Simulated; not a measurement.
Read the following structure.

```
Sb Au
1.0
     6.65600    0.00000    0.00000
     0.00000    6.65600    0.00000
     0.00000    0.00000    6.65600
Sb Au
8 4
Direct
  0.75000 0.75000 0.25000
  0.25000 0.75000 0.25000
  0.75000 0.25000 0.75000
  0.25000 0.25000 0.75000
  0.25000 0.75000 0.75000
  0.75000 0.75000 0.75000
  0.25000 0.25000 0.25000
  0.75000 0.25000 0.25000
  0.00000 0.00000 0.00000
  0.00000 0.50000 0.50000
  0.50000 0.00000 0.50000
  0.50000 0.50000 0.00000
```

> Describe what this structure looks like.

The stoichiometry is Sb₂Au. The lattice is face-centred cubic and the space group Fm-3m (No. 225). The prototype is antifluorite. Cell content 8 Sb, 4 Au; Z = 4. The neighbours of Sb are four Au in a tetrahedral arrangement at 2.88 Å. Au bonds to eight Sb in a cubic arrangement at 2.88 Å. The bonds build a three-dimensional framework.

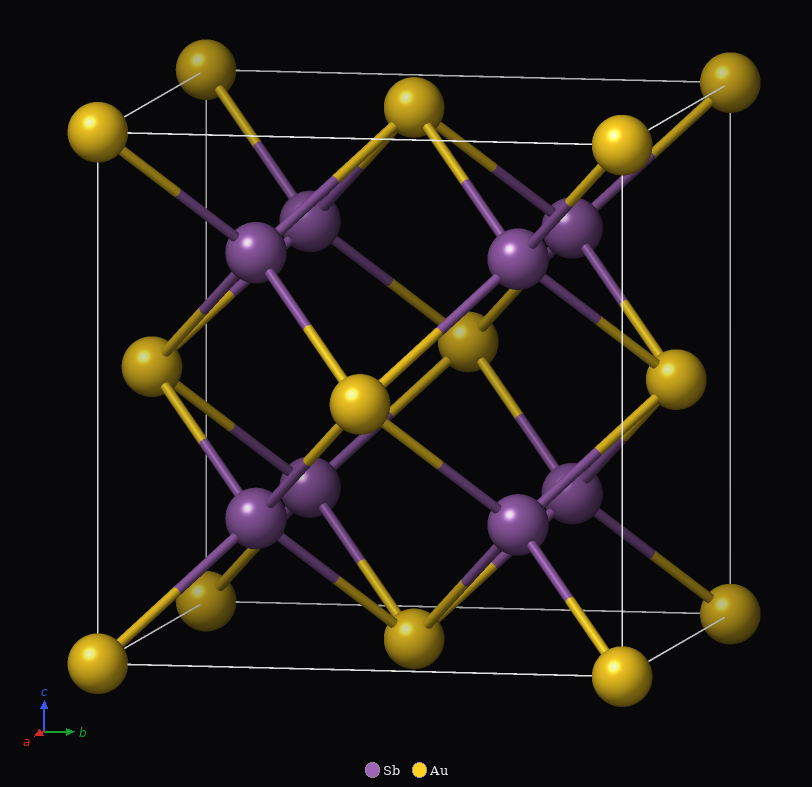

Structure drawing (ball-and-stick), viewed slightly off an axis. The lines enclose the conventional unit cell; boundary atoms appear with their images.

Provenance: a structure as deposited in the Crystallography Open Database. Earlier steps of the study may have refined or changed the cell and positions. An electronic-structure calculation with the program was run on it.

The LDA single point behind this (3 atoms in its input) took 4 s of wall time on one thread (processor not recorded). Launch command: `dft run input.yaml --threads 1 --pin off --max-ram 1331MiB --backend cpu --events-out ev --progress --plain --runs-dir out`. The program was a development build.
